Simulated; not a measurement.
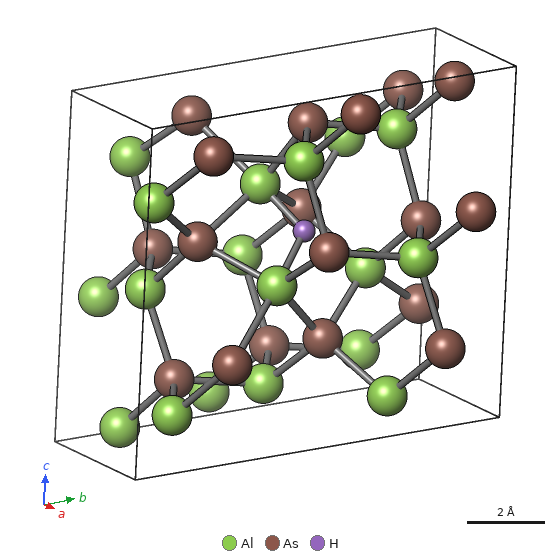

The figure gives a ball-and-stick picture of the atoms, viewed slightly off an axis. The edges of the supercell are marked. The host is AlAs, in a cell of 36 sites, and the cell carries a charge of -1.

Name the defect and give its surroundings.

Answer. An interstitial hydrogen atom. It is bonded to two Al in a bent arrangement at about 1.8 Å.

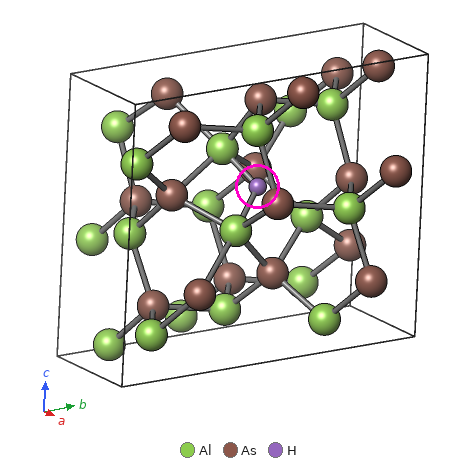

The same cell with a ring at the defect's site.

The atoms were relaxed in the host's cell with the program, DFT PBE, scalar-relativistic, plane waves, PAW.

The PBE relaxation behind this (37 atoms in its input) took 4.2 min of wall time on 4 threads of Arm Neoverse V2, with a peak memory of 3.1 GiB. The machine was shared with other jobs. The program was a development build.
